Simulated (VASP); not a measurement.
# ZnO (slab): what the fields show

```
Zn O
1.0
     3.23006    0.00000    0.00000
     0.00000    5.21411    0.00000
     0.00000    0.00000   18.72975
Zn O
4 4
Direct
  0.00000 0.49997 0.40043
  0.50000 0.99997 0.45022
  0.50000 0.49997 0.54978
  0.00000 0.99997 0.59957
  0.00000 0.12102 0.40043
  0.50000 0.62102 0.45022
  0.50000 0.12102 0.54978
  0.00000 0.62102 0.59957
```

Not relaxed (largest force 1.8 eV/Å).

These are results of Kohn-Sham DFT of a periodic cell, PBEsol, VASP PAW PBE potentials, recommended in VASP 6.6.1, not measurements.

The density is the valence pseudo-density of a PAW calculation; it isn't the true density close to the nuclei.

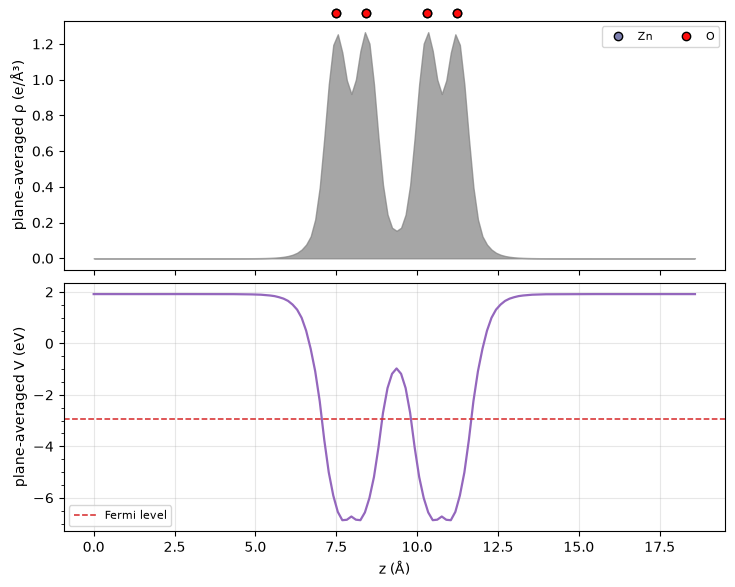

Figure 1. Plane average of the electrostatic potential (local pseudopotential plus Hartree) felt by an electron and of the valence pseudo-density across the slab. Circles mark the heights of the atoms.

Q: How far above the Fermi level of the calculation is the vacuum level?

A: 4.8 eV. The slab has a gap, so where the Fermi level lies in it, or at its edge, is a convention, and this isn't a work function in the metallic sense.

Q: How thick is the slab, and how wide the vacuum?

A: The outermost nuclei are 3.7 Å apart, in 4 atomic planes; the rest of the cell's height, 15.0 Å, is vacuum.

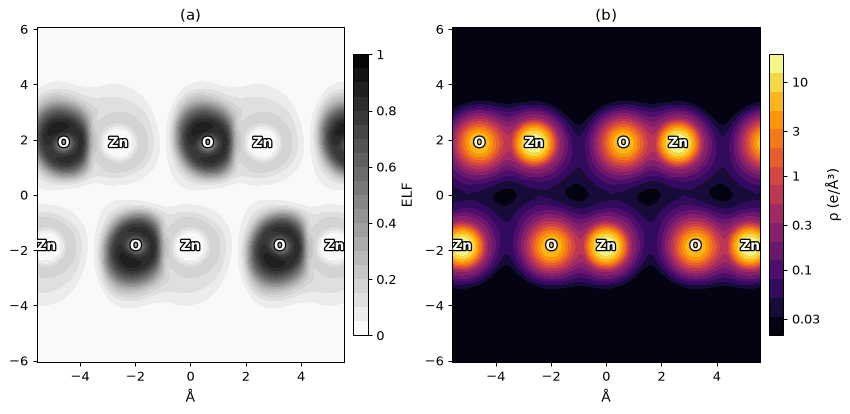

Figure 2. (a) electron localisation function; (b) valence electron density on the (100) plane of the calculation cell, a cut from vacuum to vacuum.

Q: What does the map show?

A: The section cuts through Zn and O sites. Zn–O (1.98 Å): the density is about 0.59 e/Å³ at the midpoint; the ELF peaks at about 0.80 in the valence shell of O, 0.6 Å from its nucleus, and is about 0.30 at the midpoint. The density dies away to nearly zero in the vacuum. The ELF also peaks beside O, away from the bonds: lone-pair regions.

Time and hardware: the PBEsol single point behind this (8 atoms in its input) took 4.5 min of wall time on one MPI rank of Intel Xeon 6975P-C (Granite Rapids). Launch command: `mpirun -np 1 vasp_std > vasp.out`. The host was shared with other jobs.
